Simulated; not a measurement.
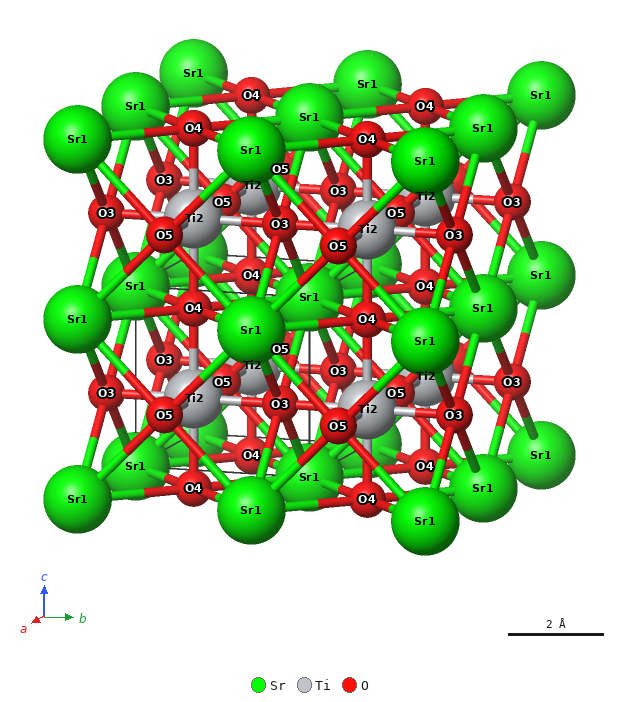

The structure of the first run (ball-and-stick view of the cell of the calculation, repeated 2 × 2 × 2, seen slightly off an axis; atoms are numbered from 1 in the order of the input). An atom can appear more than once, as a periodic image.

# Two runs on SrTiO3

System: SrTiO3 (5 atoms in the cell).
Method of the first run: DFT PBE+U, scalar-relativistic, plane waves, PAW, Ueff = 4 eV on Ti d, no spin polarisation.

The structure derives from a Materials Project entry. Text and figures count atoms from 1; the logs count them from 0 in places.

**Input file, the first run**
```yaml
crystal:
  lattice:
    - [3.8894478697, 0.0, 0.0]
    - [0.0, 3.8894478697, 0.0]
    - [0.0, 0.0, 3.8894478697]
  atoms:
    - { symbol: Sr, position: [0.0, 0.0, 0.0] }
    - { symbol: Ti, position: [0.5, 0.5, 0.5] }
    - { symbol: O, position: [0.5, 0.0, 0.5] }
    - { symbol: O, position: [0.5, 0.5, 0.0] }
    - { symbol: O, position: [0.0, 0.5, 0.5] }
basis:
  ecutwfc: 420
kpoints:
  mp_grid: { grid: [8, 8, 8] }
hamiltonian:
  xc: pbe
  hubbard: { sites: [{ species: Ti, l: d, u_eff: 4.0 }] }
scf:
  occupations: { method: gaussian, width: 0.02 }
output:
  forces: true
  stress: true
  eigenvalues: true
  write_density: true
  write_potential: true
  elf: true
  volumetric_format: npy
relax:
  adjacent_minimum: "off"
  f_tol: 0.008
  max_steps: 50
  cell: { stress_tol: 0.08, p_target: 8.0 }
```

Launched with:
```bash
dft run input.yaml --threads 1 --pin off --max-ram 2560MiB --backend cpu --events-out ev --progress --plain --runs-dir out
```

Hardware: 1 thread of Arm Neoverse N1, 112 GiB of memory available, shared host.

**Output, shortened to warnings, some set-up lines, iterations and results (the first run)**
```
Basis set: ecut = 420 eV, 1189 PW (Γ), exchange–correlation on 54×54×54 points (8 copies of the dense FFT grid, shifted against one another)
Symmetry: 48 space group operations
k-points: 35 of 512
Initial density: superposition of atomic densities (chi_scale 0.1, normalization cell, long waves kept (reshape's long-wave potential 0.00 eV rms))
[...]
SCF iter   1: F=—  HF=-7751.419036 eV  |F-HF|=—  |Δ(HF+E_count)|=         —  Δρ=6.34e-2  dr2=2.80e0  ethr=3.10e-3  ⟨swp⟩=7.5  Hψ=4683  notcnv=0
SCF iter   2: F=—  HF=-7750.970018 eV  |F-HF|=—  |Δ(HF+E_count)|=   4.49e-1  Δρ=3.54e-2  dr2=5.15e-1  ethr=3.10e-3  ⟨swp⟩=2.9  Hψ=2012  notcnv=0  defer=35
SCF iter   3: F=—  HF=-7750.931210 eV  |F-HF|=—  |Δ(HF+E_count)|=   3.88e-2  Δρ=1.58e-2  dr2=1.48e-1  ethr=1.29e-3  ⟨swp⟩=2.4  Hψ=1377  notcnv=0  defer=35
SCF iter   4: F=—  HF=-7750.944344 eV  |F-HF|=—  |Δ(HF+E_count)|=   1.31e-2  Δρ=5.33e-3  dr2=1.10e-2  ethr=3.71e-4  ⟨swp⟩=2.3  Hψ=1552  notcnv=0  defer=35
SCF iter   5: F=—  HF=-7750.948091 eV  |F-HF|=—  |Δ(HF+E_count)|=   3.75e-3  Δρ=1.37e-3  dr2=9.31e-4  ethr=2.75e-5  ⟨swp⟩=2.3  Hψ=1434  notcnv=0  defer=35
[... 15 lines ...]
SCF iter   4: F=—  HF=-7750.951402 eV  |F-HF|=—  |Δ(HF+E_count)|=  9.70e-10  Δρ=1.04e-6  dr2=6.87e-10  ethr=8.46e-12  ⟨swp⟩=2.0  Hψ=1184  notcnv=0
SCF iter   5: F=—  HF=-7750.951402 eV  |F-HF|=—  |Δ(HF+E_count)|=  8.09e-11  Δρ=7.27e-7  dr2=2.62e-10  ethr=1.72e-12  ⟨swp⟩=2.5  Hψ=1523  notcnv=0
SCF iter   6: F=-7750.951402 eV  HF=-7750.951402 eV  |F-HF|=2.36e-11  |Δ(HF+E_count)|=  7.73e-11  Δρ=1.47e-7  dr2=8.82e-12  ethr=1.00e-12  ⟨swp⟩=7.0  Hψ=4462  notcnv=0
SCF 3 converged in 6 iterations: F = -7750.951402 eV  dr2 = 8.82e-12
relax step   3: F+E_penalty+E_count = -7750.95140200 eV  Δ(F+E_penalty+E_count) = -3.393e-4 eV  max|allowed force component| = 8.835e-30 eV/Å  Δτ_max = 0.0000 Å  P = +8.007 …
basis re-selected at this cell: Δ(F+E_penalty+E_count) = -3.393e-4 eV, ΔP = +0.006 GPa vs the last step (what re-selecting the basis moved, of the pressure what is left beyond the Pulay correction that the steps carried, after the strain that the cell walked since its last selection, with what the …
SCF converged after 6 iterations
Free energy (F): -7750.951402 eV
Harris-Foulkes:  -7750.951402 eV  (|F-HF|=2.36e-11)
Internal energy: -7750.951402 eV  (E = F + TS)
E sigma→0 (E₀):  -7750.951402 eV
Fermi energy:    11.524311 eV
--- Per-component energies (eV) ---
  E_band       = -200.585099
  E_kinetic    = 1049.997729
  E_local      = -2364.217378  (includes V_loc(G=0)·N_el)
  E_nonlocal   = 346.736563
  E_hartree    = 825.713942
  E_xc         = -497.386284
  E_vxc        = -573.465076  (∫ρ·V_xc dr)
  E_hubbard    = 3.386130  (on-site DFT+U / exact-exchange correction)
  E_vhub       = 2.325334  (the Hubbard potential's part of the band-sum identity)
  E_paw        = -4213.233707  (= ΣΔE_a)
  E_vpaw       = -313.397885  (= ΣTr[D̂ρ^β])
  E_aug_tail   = 0.007662  (compensation charges beyond the density's cutoff)
  E_ewald      = -2901.956059
  E_smearing   = -0.000000  (= −TS)
  E_closure    = 0.000000  (closes the sum)
  Σ components = -7750.951402   (vs F -7750.951402, Δ=0.00e0)
--- Forces (eV/Å), atoms counted from 1 ---
  atom   1  Sr     0.00000000     0.00000000    -0.00000000
  atom   2  Ti    -0.00000000    -0.00000000    -0.00000000
  atom   3  O      0.00000000    -0.00000000     0.00000000
  atom   4  O     -0.00000000    -0.00000000     0.00000000
  atom   5  O      0.00000000     0.00000000    -0.00000000
  max |Σ_I F_I| component: 4.47e-30 eV/Å
--- Stress (GPa, compression-positive) ---
        8.006732       0.000000       0.000000
        0.000000       8.006732       0.000000
       -0.000000       0.000000       8.006732
  P = ⅓ Tr σ = 8.0067 GPa (80.067 kbar)
Occupation matrices written to [file]
--- Relaxed structure (2 steps of the walk, 2 accepted, 1 SCFs on fresh bases) ---
  F+E_penalty+E_count = -7750.95140200 eV   max|allowed force component| = 8.835e-30 eV/Å   (the final SCF, on the basis selected at the relaxed cell)
  cell:  # Å, volume = 58.8940 Å³
    - [3.8906637527453283, 3.6205226005326455e-36, 4.012354050806741e-36]
    - [1.966993880375961e-35, 3.8906637527453283, 0.0]
[...]
```

The input of the second run differs as follows (lines with − go, lines with + come):
```diff
-  mp_grid: { grid: [8, 8, 8] }
+  mp_grid: { grid: [6, 6, 6] }
+  pseudopotentials: { kind: paw, source: dft }
-  write_density: true
-  write_potential: true
-  elf: true
-  volumetric_format: npy
```

What does this change do to the results?

The total energies belong to different models, so their difference says nothing on which is more stable or more accurate. The gap on the mesh goes from 2.40 to 2.32 eV. The volume per atom goes from 11.78 to 11.85 Å³. The SCF takes 49 iterations over all geometry steps against 19. The irreducible k-points go from 35 to 20. On the same kind of shared host the second run took about 1.5 times as long.

**Output, shortened to warnings, some set-up lines, iterations and results (the second run)**
```
Warning: basis.ecutwfc = 420 eV is below the records' recommended 930 eV, and the density's cutoff is lower with it unless basis.ecutrho_ratio is high enough to keep the records' density cutoff: compare with a run at a higher cutoff
Basis set: ecut = 420 eV, 1189 PW (Γ), exchange–correlation on 60×60×60 points (8 copies of the dense FFT grid, shifted against one another)
Symmetry: 48 space group operations
k-points: 20 of 216
Initial density: superposition of atomic densities (chi_scale 0.1, normalization cell, long waves kept (reshape's long-wave potential 0.00 eV rms))
[...]
SCF iter   1: F=—  HF=-7747.920994 eV  |F-HF|=—  |Δ(HF+E_count)|=         —  Δρ=1.02e-1  dr2=7.56e0  ethr=3.10e-3  ⟨swp⟩=6.5  Hψ=2348  notcnv=0
SCF iter   2: F=—  HF=-7745.973627 eV  |F-HF|=—  |Δ(HF+E_count)|=    1.95e0  Δρ=5.00e-2  dr2=1.19e0  ethr=3.10e-3  ⟨swp⟩=3.1  Hψ=1218  notcnv=0  defer=20
SCF iter   3: F=—  HF=-7745.675469 eV  |F-HF|=—  |Δ(HF+E_count)|=   2.98e-1  Δρ=1.67e-2  dr2=1.27e-1  ethr=2.99e-3  ⟨swp⟩=3.2  Hψ=1044  notcnv=0  defer=20
SCF iter   4: F=—  HF=-7745.665990 eV  |F-HF|=—  |Δ(HF+E_count)|=   9.48e-3  Δρ=7.56e-3  dr2=2.17e-2  ethr=3.18e-4  ⟨swp⟩=2.5  Hψ=908  notcnv=0  defer=20
SCF iter   5: F=—  HF=-7745.667519 eV  |F-HF|=—  |Δ(HF+E_count)|=   1.53e-3  Δρ=2.60e-3  dr2=4.61e-3  ethr=5.44e-5  ⟨swp⟩=3.1  Hψ=1058  notcnv=0  defer=20
[... 57 lines ...]
SCF iter   3: F=—  HF=-7745.715277 eV  |F-HF|=—  |Δ(HF+E_count)|=   1.33e-9  Δρ=2.06e-6  dr2=2.34e-9  ethr=6.36e-12  ⟨swp⟩=2.1  Hψ=805  notcnv=0
SCF iter   4: F=—  HF=-7745.715277 eV  |F-HF|=—  |Δ(HF+E_count)|=  1.51e-10  Δρ=7.65e-7  dr2=2.57e-10  ethr=5.84e-12  ⟨swp⟩=1.4  Hψ=557  notcnv=0
SCF iter   5: F=-7745.715277 eV  HF=-7745.715277 eV  |F-HF|=1.82e-12  |Δ(HF+E_count)|=  2.73e-11  Δρ=1.82e-7  dr2=1.07e-11  ethr=1.00e-12  ⟨swp⟩=4.1  Hψ=1536  notcnv=0
SCF 9 converged in 5 iterations: F = -7745.715277 eV  dr2 = 1.07e-11
relax step   9: F+E_penalty+E_count = -7745.71527733 eV  Δ(F+E_penalty+E_count) = -1.206e-9 eV  max|allowed force component| = 1.047e-29 eV/Å  Δτ_max = 0.0000 Å  P = +8.048 …
basis re-selected at this cell: Δ(F+E_penalty+E_count) = -1.206e-9 eV, ΔP = +0.036 GPa vs the last step (what re-selecting the basis moved, of the pressure what is left beyond the Pulay correction that the steps carried, after the strain that the cell walked since its last selection, with what the …
SCF converged after 5 iterations
Free energy (F): -7745.715277 eV
Harris-Foulkes:  -7745.715277 eV  (|F-HF|=1.82e-12)
Internal energy: -7745.715277 eV  (E = F + TS)
E sigma→0 (E₀):  -7745.715277 eV
Fermi energy:    11.536446 eV
--- Per-component energies (eV) ---
  E_band       = -205.937652
  E_kinetic    = 1495.214815
  E_local      = -3168.576467  (includes V_loc(G=0)·N_el)
  E_nonlocal   = 708.938082
  E_hartree    = 834.692432
  E_xc         = -654.046425
  E_vxc        = -775.203168  (∫ρ·V_xc dr)
  E_hubbard    = 3.380194  (on-site DFT+U / exact-exchange correction)
  E_vhub       = 2.326163  (the Hubbard potential's part of the band-sum identity)
  E_paw        = -4069.074951  (= ΣΔE_a)
  E_vpaw       = -138.022078  (= ΣTr[D̂ρ^β])
  E_aug_tail   = 0.000084  (compensation charges beyond the density's cutoff)
  E_ewald      = -2896.243043
  E_smearing   = -0.000000  (= −TS)
  E_closure    = -0.000000  (closes the sum)
  Σ components = -7745.715277   (vs F -7745.715277, Δ=0.00e0)
--- Forces (eV/Å), atoms counted from 1 ---
  atom   1  Sr     0.00000000    -0.00000000    -0.00000000
  atom   2  Ti     0.00000000     0.00000000     0.00000000
  atom   3  O     -0.00000000     0.00000000    -0.00000000
  atom   4  O      0.00000000     0.00000000     0.00000000
  atom   5  O      0.00000000    -0.00000000     0.00000000
  max |Σ_I F_I| component: 1.75e-29 eV/Å
--- Stress (GPa, compression-positive) ---
        8.047821      -0.000000      -0.000000
       -0.000000       8.047821       0.000000
       -0.000000       0.000000       8.047821
  P = ⅓ Tr σ = 8.0478 GPa (80.478 kbar)
Occupation matrices written to [file]
--- Relaxed structure (6 steps of the walk, 6 accepted, 3 SCFs on fresh bases) ---
  F+E_penalty+E_count = -7745.71527733 eV   max|allowed force component| = 1.047e-29 eV/Å   (the final SCF, on the basis selected at the relaxed cell)
  cell:  # Å, volume = 59.2432 Å³
    - [3.898338324462286, -1.8617322795743282e-33, 6.419766481290789e-35]
[...]
```

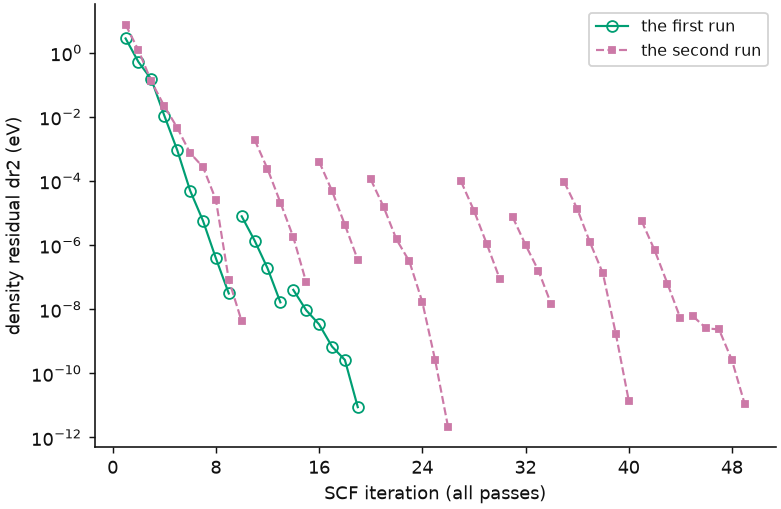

Convergence of the two runs: density residual dr2 against the SCF iteration. A break in a curve parts two SCF passes. The first run takes 19 iterations in all, and the second run takes 49.

**The two runs side by side**

| quantity | the first run | the second run |
| --- | --- | --- |
| outcome | converged | converged |
| free energy per atom (eV) | −1550.1903 | −1549.1431 |
| gap on the mesh (eV) | 2.40 | 2.32 |
| pressure (GPa) | 8.01 | 8.05 |
| volume per atom (Å³) | 11.78 | 11.85 |
| largest force (eV/Å) | 0.000 | 0.000 |
| SCF iterations | 19 | 49 |
| irreducible k-points | 35 | 20 |
| wall time (shared host) | 25 s | 37 s |

For the first run: The cell was relaxed to the target pressure of the input; what is minimised is then the enthalpy E + pV. For the second run: These settings are looser than, or depart from, a standard set-up, so the numbers are not reference values for this system. Warnings: the cutoff is below the recommended one. The mesh needn't hold the band edges, so the true gap of this method can differ.
